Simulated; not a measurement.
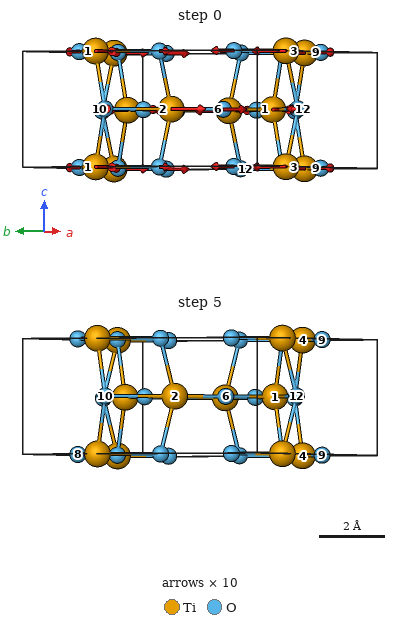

The structure of crystalline TiO₂ (set up in I4/m) before (top) and after (bottom) a relaxation, at one scale. The red arrows give the displacements, magnified 10 times.

The picture is a ball-and-stick view of the conventional cell (2 times the calculation's cell), seen from a free direction. Lengths and directions refer to the drawn axes.

Case: volume × 0.88, shape and atoms relaxed.

Level of theory: DFT LDA, scalar-relativistic, plane waves, PAW. (plane-wave cutoff 420 eV; k-point mesh 8 × 8 × 8; occupations gaussian; smearing width 0.02 eV; no spin polarisation; cell relaxed at fixed volume; force threshold 0.01 eV/Å; at most 30 steps)

> Describe what moved and what it gained.

The run was cut off at its time limit before the relaxation converged, so the last structure is only a point on the way. Over 5 geometry steps the energy falls by 3.2 meV per atom. Largest force component: 0.24 eV/Å at the start, 0.011 eV/Å at the end. The pressure goes from 33.64 to 30.26 GPa. The largest moves relative to the cell, 0.13 Å, are those of Ti atoms. Largest moves by element: Ti 0.13 Å, O 0.09 Å. The drawn cell changes at constant volume: a = b 8.191 → 8.199 Å (+0.1 %), c 3.603 → 3.596 Å (−0.2 %). Near-neighbour distances that change, for instance: O–Ti 2.205 → 2.266 Å, O–Ti 1.990 → 1.964 Å, O–Ti 1.765 → 1.791 Å, Ti–Ti 2.992 → 3.011 Å. Bond angles that change, for instance: O–Ti–O 103.8° → 111.1°, O–Ti–O 154.1° → 148.4°, O–Ti–O 81.3° → 75.9°. The space group stays I4/m (No. 87).

The LDA fixed-volume relaxation behind this (12 atoms in its input) was stopped at its time limit after 1.8 min of wall time on 2 threads of Intel Xeon Platinum 8259CL (Skylake/Cascade Lake), with a peak memory of 0.76 GiB. Launch command: `dft run input.yaml --threads 2 --pin off --max-ram 5120MiB --backend cpu --events-out ev --progress --plain --runs-dir out`. The host was shared, so the time is rough. The program was a development build.
